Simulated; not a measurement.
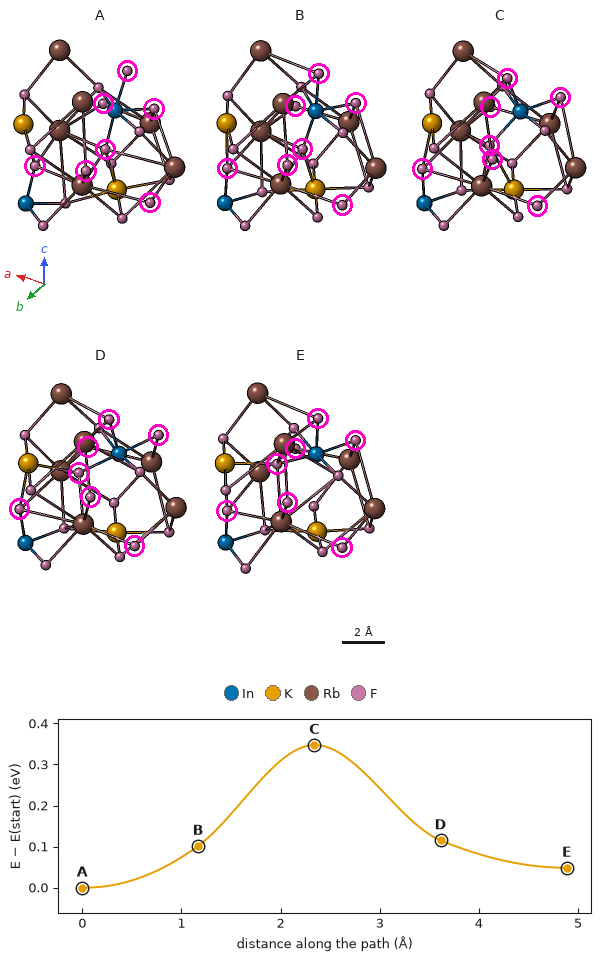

A search for the minimum-energy path of a defect cell of composition K₂Rb₄In₂F₁₁ with an F vacancy (19 atoms in the cell) by the nudged elastic band. Images are numbered from 0 (start) to 4 (end). Frames A to E are images 0, 1, 2, 3, 4. A ball-and-stick model of the atoms within 4.9 Å of the middle of the path, seen from a free direction. The atoms that move most are ringed. Bonds to atoms that aren't drawn are left out.

The calculation used DFT, PAW plane waves, PBE. Run with plane-wave cutoff 420 eV; k-point mesh 3 × 3 × 2; Fermi-Dirac smearing 0.1 eV; 3 movable images; climbing image; force threshold 0.1 eV/Å; iteration limit 40.

Describe the mechanism and the energy profile.

Answer. The highest point, image 2, lies 0.35 eV above the start and 0.30 eV above the end; the end is at +0.05 eV relative to the start. An F atom travels furthest, 2.54 Å from end to end, along [1 2 2], on a path that bends up to 0.41 Å away from the straight line. At the highest image its nearest neighbour (In) is 2.24 Å away, against 2.17 Å at the start, and the surrounding atoms stand up to 0.78 Å off the mean of their end positions. The band converged in 12 iterations. The largest component of the band force went from 12 to 0.054 eV/Å. The climbing image converged on the top of the path. Its curvatures weren't checked. The force threshold of 0.1 eV/Å is loose, so the barrier is approximate.

Limits of the set-up: the cell has an odd number of electrons but was run without spin polarisation; the periodic images lie only 6.4 Å apart, so the values are limited by the cell's size.

Run time: the run behind this (19 atoms in its input) needed 12 min on 4 threads of Intel Xeon Platinum 8259CL (Skylake/Cascade Lake), with a peak memory of 2 GiB. The command was `dft run input.yaml --threads 4 --pin off --max-ram 8192MiB --backend cpu --events-out ev --progress --plain --runs-dir out`. The host was shared, and the program was a development build.
